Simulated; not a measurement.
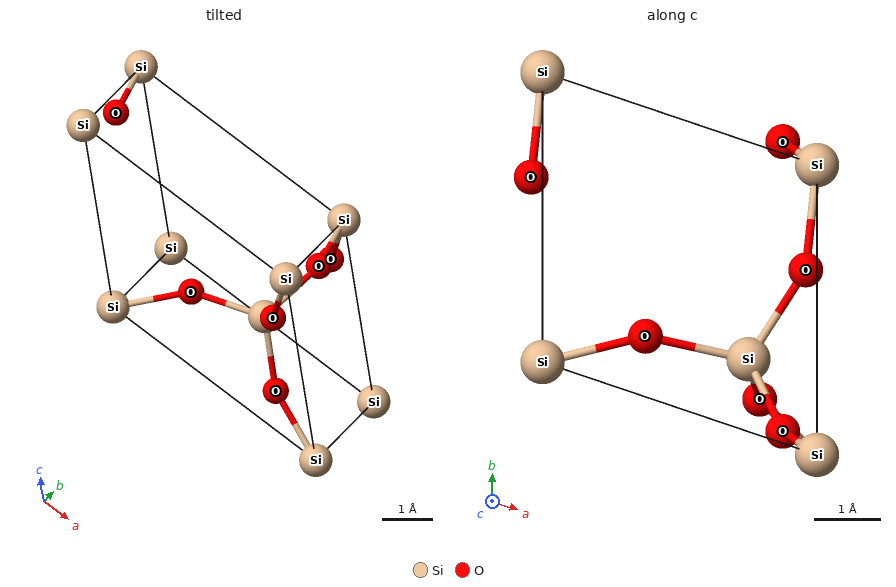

The crystal in a ball-and-stick representation, seen slightly off an axis and along the c axis. Atoms at the boundary of the simulation cell (the box) are drawn once for each face, edge or corner they touch.

Here is the input:
```yaml
crystal:
  lattice:
    - [-2.5370362323, 2.5370362323, 3.6963779298]
    - [2.5370362323, -2.5370362323, 3.6963779298]
    - [2.5370362323, 2.5370362323, -3.6963779298]
  atoms:
    - { symbol: Si, position: [0.0, 0.0, 0.0] }
    - { symbol: Si, position: [0.75, 0.25, 0.5] }
    - { symbol: O, position: [0.9588394113, 0.625, 0.8338394113] }
    - { symbol: O, position: [0.375, 0.2088394113, 0.3338394113] }
    - { symbol: O, position: [0.7911605887, 0.125, 0.1661605887] }
    - { symbol: O, position: [0.875, 0.0411605887, 0.6661605887] }
basis:
  ecutwfc: 420
kpoints:
  mp_grid: { grid: [6, 6, 6] }
hamiltonian:
  xc: pbe
scf:
  occupations: { method: fixed }
output:
  eigenvalues: true
phonons:
  method: dfpt
  dielectric: true
  rigid_motions: translations
  eigenvectors: true
```
Run as:
```sh
dft run input.yaml --threads 2 --pin off --max-ram 7168MiB --backend cpu --events-out ev --progress --plain --runs-dir out
```

Setup: unnamed code, DFT PBE, scalar-relativistic, plane waves, PAW; a plane-wave cutoff of 420 eV, a 6×6×6 mesh of k-points, no spin polarisation.

What does the calculation say: metal or gapped?

Answer. An insulator at this level, with a gap of 5.66 eV on the k-mesh (the true edges may lie between mesh points, so the gap can be somewhat smaller).

What value of the electronic dielectric constant results?

Answer. ε∞ averages 2.2.

It derives from a structure as deposited in the Crystallography Open Database. Earlier steps of the study, as a rule a relaxation of our own, may have changed the cell and positions, so they can lie some per cent off the listed ones. It was the input of a calculation with the program.

Cost: the PBE phonon run behind this took 1.7 min on 2 threads of Arm Neoverse V2, with a peak memory of 1.1 GiB. The host was shared, so the time is rough. The program was a development build.
